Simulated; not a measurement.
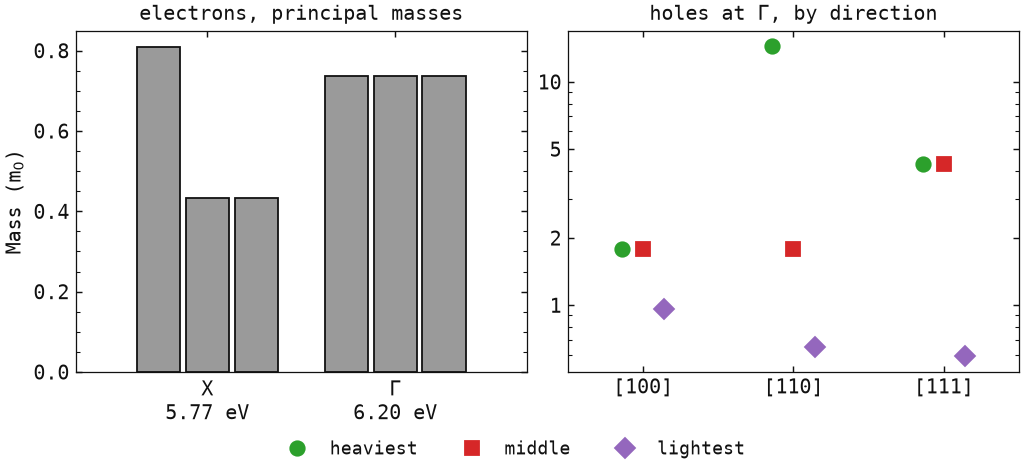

Effective masses at the band extrema of antifluorite-type Li₂O, space group Fm-3m, 3 atoms in the primitive cell, in a cell relaxed beforehand (cubic a = 4.573 Å), in units of the free-electron mass, from finite differences of the levels. Left, the three principal masses of each conduction valley, with its energy above the valence top; right, the masses of the bands that meet at the valence top.

Level of theory: r2SCAN, built-in PAW set, no spin polarisation, no spin-orbit coupling, 8×8×8 k mesh, 500 eV cutoff, fixed occupations.

### What are the masses of the lowest valley?

It lies at X, 5.77 eV above the valence top, with one mass of 0.809 and two of 0.434. Its 3 equivalent valleys give a density-of-states mass N^(2/3) (m1 m2 m3)^(1/3) = 1.11, and averaged over them a conductivity mass 3/(1/m1 + 1/m2 + 1/m3) = 0.513.

### How do the hole masses depend on direction?

Along [100] 1.78, 1.78 and 0.961; along [110] 14.5, 1.78 and 0.653; along [111] 4.29, 4.29 and 0.59.

| valley | energy (eV) | valleys | m1 | m2 | m3 |
| --- | --- | --- | --- | --- | --- |
| X | 5.77 | 3 | 0.809 | 0.434 | 0.434 |
| Γ | 6.20 | 1 | 0.737 | 0.737 | 0.737 |

The PAW data sets were made with another functional. LDA, GGA and most meta-GGA functionals understate gaps. Without spin-orbit coupling the bands that meet at the top aren't the heavy and light holes of experiment. An understated gap makes light masses too light.

Run time: the run behind this (3 atoms in its input, 3 SCF iterations) needed 1.1 s on one thread of Intel Xeon 6975P-C (Granite Rapids), with a peak memory of 0.33 GiB. The command was `dft run input.yaml --threads 1 --pin off --max-ram 3072MiB --backend cpu --events-out ev --progress --plain --runs-dir out`. The host was shared, so the time is rough. The program was a development build.
